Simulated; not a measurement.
System: YVO₄, space group I4_1/amd (No. 141).

Structure:
```
Y V O
1.0
    -3.55417    3.55417    3.11962
     3.55417   -3.55417    3.11962
     3.55417    3.55417   -3.11962
Y V O
2 2 8
Direct
  0.00000 0.00000 0.00000
  0.75000 0.25000 0.50000
  0.50000 0.50000 0.00000
  0.25000 0.75000 0.50000
  0.50982 0.32520 0.18462
  0.07520 0.39057 0.31538
  0.14057 0.32520 0.81538
  0.07520 0.75982 0.68462
  0.24018 0.92480 0.31538
  0.67480 0.49018 0.81538
  0.60943 0.92480 0.68462
  0.67480 0.85943 0.18462
```

Method: perturbation theory at the zone centre of a relaxed insulator, optical modes (intensities summed over a level), dielectric tensors and Born charges, a negative frequency is imaginary, spin-unpolarised plane waves. Level: PBEsol.

| setting | value |
| --- | --- |
| periodic directions | 3 |
| potentials | PAW |
| wave cutoff | 420 eV |
| k mesh | 4×4×4 |

Describe the result: the infrared spectrum of the zone-centre phonons.

The strongest infrared line is at 788.1 cm⁻¹, followed by 816.2 (58 % of it), 232.3 (27 % of it) and 256.7 (12 % of it).

| frequency (cm⁻¹) | degeneracy | infrared ((debye/Å)²/amu) |
| --- | --- | --- |
| 88.6 | 1 | 0 |
| 134.1 | 2 | 0 |
| 157.2 | 1 | 0 |
| 163.2 | 2 | 0 |
| 170.0 | 1 | 0 |
| 191.4 | 2 | 14.6 |
| 232.3 | 1 | 35.6 |
| 253.6 | 2 | 0 |
| 256.7 | 2 | 15.6 |
| 258.8 | 1 | 0 |
| 262.3 | 1 | 0 |
| 301.7 | 2 | 0.111 |
| 336.3 | 1 | 0 |
| 372.0 | 1 | 0 |
| 376.2 | 2 | 0 |
| 442.8 | 1 | 0.719 |
| 443.6 | 1 | 0 |
| 474.8 | 1 | 0 |
| 788.1 | 2 | 132 |
| 816.2 | 1 | 76.6 |
| 824.4 | 1 | 0 |
| 841.6 | 2 | 0 |
| 884.5 | 1 | 0 |
| 900.0 | 1 | 0 |

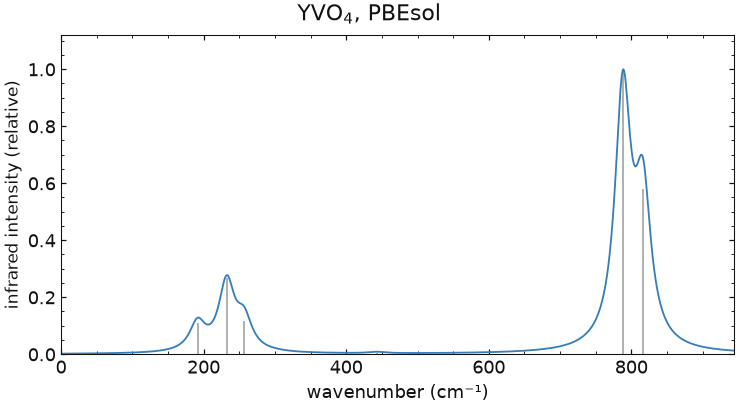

Lines are broadened by Lorentzians of 27 cm⁻¹ full width; the spectrum is scaled to its strongest line. These are zero-field (TO) frequencies; inactive modes don't show.

Cost: the PBEsol phonon run behind this needed 2.8 min of wall time on 4 threads of Arm Neoverse V1, with a peak memory of 1.8 GiB. Launch command: `dft run input.yaml --threads 4 --pin off --max-ram 7372MiB --backend cpu --events-out ev --progress --plain --runs-dir out`. The host was shared with other jobs. The program was a development build.
